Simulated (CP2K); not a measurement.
**A series of single points on Sb**

System: Sb (Fm-3m, 1 atom in the cell).
Method: Kohn-Sham DFT of a periodic cell, PBEsol, GTH-PBE with UZH-TZVP basis, no spin polarisation (CP2K 2026.2).

The 6 runs differ only in the geometry, by an even scaling of the cell at fixed fractional positions. The structure derives from a Materials Project entry.

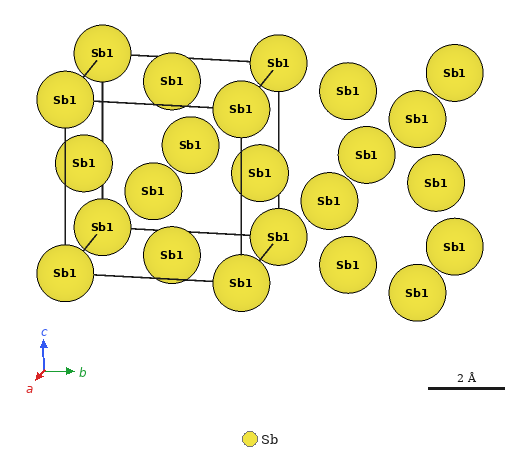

Figure 1. The structure of run 4 (spheres-only view of the cell 4 times as large as that of the calculation, set on its symmetry axes, repeated 1 × 2 × 1, seen slightly off an axis; atoms are numbered from 1 in the order of the input). An atom can appear more than once, as a periodic image.

### Input of run 4
```
&GLOBAL
  PROJECT sb_eos
  RUN_TYPE ENERGY_FORCE
  PRINT_LEVEL LOW
&END GLOBAL
&FORCE_EVAL
  METHOD QS
  STRESS_TENSOR ANALYTICAL
  &DFT
    BASIS_SET_FILE_NAME BASIS_MOLOPT_UZH
    POTENTIAL_FILE_NAME POTENTIAL_UZH
    WFN_RESTART_FILE_NAME previous-RESTART.kp
    &MGRID
      CUTOFF 450
      REL_CUTOFF 60
      NGRIDS 5
    &END MGRID
    &QS
      METHOD GPW
      EPS_DEFAULT 1.0E-9
    &END QS
    &KPOINTS
      SCHEME MONKHORST-PACK 10 10 10
      GAMMA_CENTERED T
      SYMMETRY T
      SYMMETRY_BACKEND SPGLIB
    &END KPOINTS
    &SCF
      SCF_GUESS RESTART
      EPS_SCF 1.0E-6
      MAX_SCF 100
      ADDED_MOS 8
      CHOLESKY OFF
      EPS_EIGVAL 1.0E-7
      &DIAGONALIZATION ON
        ALGORITHM STANDARD
      &END DIAGONALIZATION
      &MIXING ON
        METHOD BROYDEN_MIXING
        ALPHA 0.4
        BETA 1.5
        NBUFFER 8
      &END MIXING
      &SMEAR ON
        METHOD FERMI_DIRAC
        ELECTRONIC_TEMPERATURE [K] 300.557
      &END SMEAR
    &END SCF
    &XC
      &XC_FUNCTIONAL
        &GGA_X_PBE_SOL
        &END GGA_X_PBE_SOL
        &GGA_C_PBE_SOL
        &END GGA_C_PBE_SOL
      &END XC_FUNCTIONAL
    &END XC
    &PRINT
      &KPOINTS ON
      &END KPOINTS
      &MULLIKEN ON
      &END MULLIKEN
      &MO ON
        ENERGIES T
        OCCUPATION_NUMBERS T
        &EACH
          QS_SCF 0
        &END EACH
        ADD_LAST NUMERIC
      &END MO
    &END PRINT
  &END DFT
  &SUBSYS
    &CELL
      ABC 3.3756522149 3.3756522150 3.3756522150
      ALPHA_BETA_GAMMA 59.9999999997 59.9999999996 59.9999999997
      PERIODIC XYZ
    &END CELL
    &COORD
      SCALED
      Sb  0.0000000000 0.0000000000 0.0000000000
    &END COORD
    &KIND Sb
      BASIS_SET TZVP-MOLOPT-PBE-GTH-q5
      POTENTIAL GTH-PBE-q5
    &END KIND
    &PRINT
      &ATOMIC_COORDINATES ON
      &END ATOMIC_COORDINATES
      &CELL ON
      &END CELL
    &END PRINT
  &END SUBSYS
  &PRINT
    &FORCES ON
    &END FORCES
    &STRESS_TENSOR ON
    &END STRESS_TENSOR
  &END PRINT
&END FORCE_EVAL
```

Command:
```bash
OMP_NUM_THREADS=1 cp2k.psmp -i sb_eos.inp -o sb_eos.out
```

Lattice vectors (Å) and fractional positions of run 4:
```
   3.375652    0.000000    0.000000
   1.687826    2.923401    0.000000
   1.687826    0.974467    2.756208
Sb  0.000000  0.000000  0.000000
```

Run 2 has the same physical settings and fractional positions; its lattice vectors (Å) are:
```
   3.308121    0.000000    0.000000
   1.654060    2.864917    0.000000
   1.654060    0.954972    2.701069
```

### Results, with one run withheld

```tsv
run	volume per atom (Å³)	free energy per atom, from the lowest run given (meV)	pressure (GPa)
1	25.066	49.12	6.89
2	25.599	?	?
3	26.133	14.96	3.52
4	27.199	0.63	0.84
5	27.733	0.00	−0.44
6	28.266	3.45	−1.61
```

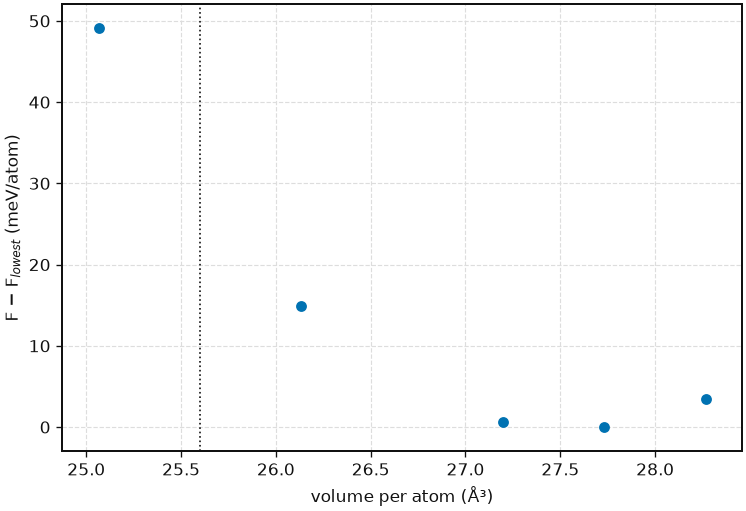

Figure 2. Free energy per atom of the runs given; the dotted line marks run 2.

Fit the runs given and predict run 2.

A cubic polynomial in V^(−2/3) (the Birch–Murnaghan form), fitted to the 5 runs given, misses them by at most 0.02 meV per atom. With x = V^(−2/3) − 0.11156 Å⁻², it reads F = 3.4339 + 3834.8 x + 9.8767e+05 x² − 6.3934e+06 x³ (meV per atom). At run 2 it gives 29.41 meV per atom, and the run itself gives 29.33. The slope of the fit gives a pressure −dF/dV of 5.11 GPa there, and the run prints 5.06 GPa. The fit has its minimum at 27.540 Å³ per atom, where V d²F/dV² gives 63.7 GPa: the bulk modulus at this level, since symmetry fixes the shape and the positions.

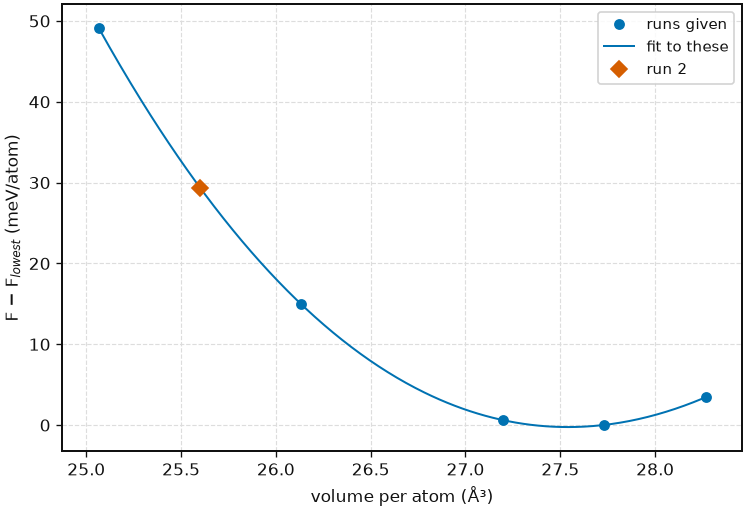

Figure 3. The fit and the withheld run.

### Some lines of the output (run 2)
```
[...]
 CELL| Volume [angstrom^3]:                                            25.599363
 CELL_REF| Volume [angstrom^3]:                                        25.599363
                        Smear method:                                FERMI_DIRAC
  Step     Update method      Time    Convergence         Total energy    Change
  Fermi energy:                                                 0.25938642476255
  Total energy:                                                -5.51023023281710
  Total energy (extrapolated to T->0):                         -5.51019265219978
 MO| E(Fermi):            0.259386 a.u.          7.058264 eV
 MO| Band gap:            0.134955 a.u.          3.672304 eV
 MO| Band gap:            0.162871 a.u.          4.431953 eV
```

Time and hardware: 6 timed runs behind this (PBEsol single point) needed 13 to 15 s of wall time each (median 14 s), on one thread of Intel Xeon Platinum 8259CL (Skylake/Cascade Lake). The hosts were shared with other jobs.
